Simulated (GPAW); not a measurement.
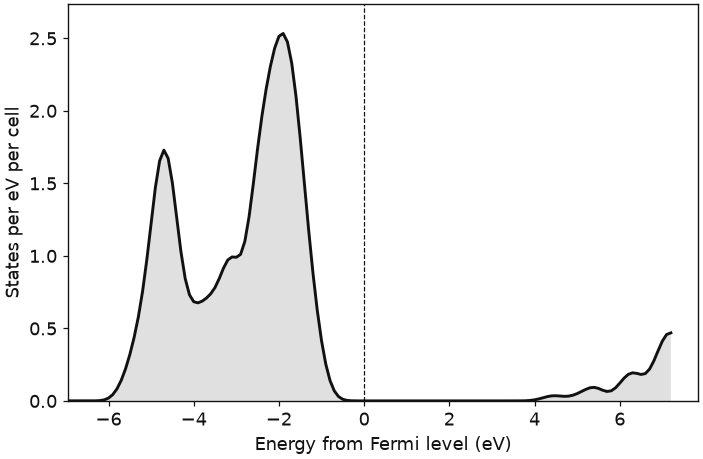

Write a caption that states what the plot shows.

Density of states of rocksalt MgO, space group Fm-3m, 2 atoms in the primitive cell (cubic a = 4.194 Å). Computed with GPAW: LDA, the program's PAW data sets (release 1.2.1) made for this functional, no spin polarisation, no spin-orbit coupling, 11×11×11 k mesh, 800 eV cutoff. Energies are counted from the Fermi level. The DOS curve is built from the levels of the k mesh with Gaussians 0.55 eV wide, which also blur the band edges; ripples of that width can come from the mesh.

There is a gap; over the k points computed it is 4.80 eV (direct to within 0.02 eV). Within the window shown, the tallest peak of the filled states lies 0.9 eV under the valence-band top, at about 2.5 states per eV and cell.

LDA, GGA and most meta-GGA functionals understate gaps. The cell is at −4 GPa in this functional. The cell is a database's computed one.

The LDA band structure behind this (2 atoms in its input) needed 13 s of wall time on one thread of Intel Xeon 6975P-C (Granite Rapids). The host was shared with other jobs, which can slow a run.
